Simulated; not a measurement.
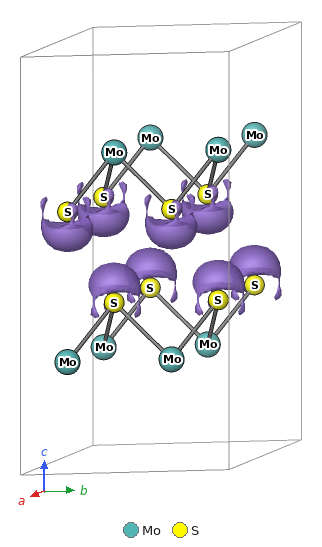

Figure. MoS (slab). Isosurface of the electron localisation function at 0.85 (purple), seen slightly off an axis. Core shells and regions of very low density are left out. Sticks mark near contacts.

Not relaxed (largest force 1.8 eV/Å); computed without spin polarisation.

Method: DFT PBEsol, scalar-relativistic, plane waves, PAW.

### Where are the electrons localised?

The surface consists of two lobes on S, pointing away from the bonds (lone pairs), counted in one cell of 4 atoms. Counts are for one cell; the picture repeats the cell along the surface.

Values along some short contacts:
Mo–S (2.41 Å): the ELF peaks at about 0.85 in the valence shell of S, 0.8 Å from its nucleus, and is about 0.45 at the midpoint.

### Does the calculation give a band gap?

It is gapless in this calculation (a metal or semimetal).

Cost: the PBEsol single point behind this (4 atoms in its input) needed 5.8 s of wall time on one thread of Intel Xeon 6975P-C (Granite Rapids), with a peak memory of 0.46 GiB. The host was shared, and the program was a development build.
